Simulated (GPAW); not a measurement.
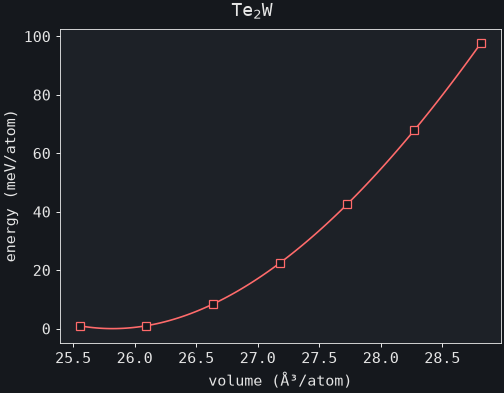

The picture above shows the energy against volume for Te₂W, space group P6_3/mmc (No. 194).

Structure:
```yaml
crystal:
  lattice:
    - [3.56155, 0.00000, 0.00000]
    - [-1.78077, 3.08439, 0.00000]
    - [0.00000, 0.00000, 14.84723]
  atoms:
    - { symbol: W, position: [0.66667, 0.33333, 0.75000] }
    - { symbol: W, position: [0.33333, 0.66667, 0.25000] }
    - { symbol: Te, position: [0.33333, 0.66667, 0.62918] }
    - { symbol: Te, position: [0.66667, 0.33333, 0.37082] }
    - { symbol: Te, position: [0.66667, 0.33333, 0.12918] }
    - { symbol: Te, position: [0.33333, 0.66667, 0.87082] }
```

Method: PAW DFT in plane waves, on a grid or in atomic orbitals, no spin polarisation; energies at scaled volumes of the given cell, shape and fractions fixed, counted from the fit's minimum, third-order Birch-Murnaghan fit (GPAW 26.7.0). Level: LDA.

```csv
setting,value
k mesh,6×6×2
occupations,Fermi–Dirac
smearing width,0.05 eV
potentials,GPAW PAW data sets (gpaw data 1.2.1)
wave cutoff,600 eV
program settings,basis pw
```

From this curve and the settings, what does the calculation give for the pressure at the same points?

The pressure falls from 1.15 GPa at volume 25.55 Å³/atom to −9.47 GPa at 28.81 Å³/atom, and changes sign near 25.82 Å³/atom.

| volume (Å³/atom) | pressure (GPa) |
| --- | --- |
| 25.55 | 1.15 |
| 26.10 | −1.17 |
| 26.64 | −3.24 |
| 27.18 | −5.08 |
| 27.73 | −6.72 |
| 28.27 | −8.17 |
| 28.81 | −9.47 |

Limits of the calculation: the atomic fractions, and in a volume scan the shape, are frozen while scaling, which makes layered, chain and framework solids too stiff.

Run time: the LDA equation of state behind this (6 atoms in its input) took 12 min on one thread of Intel Xeon Platinum 8375C (Ice Lake). The host was shared, so the time is rough.
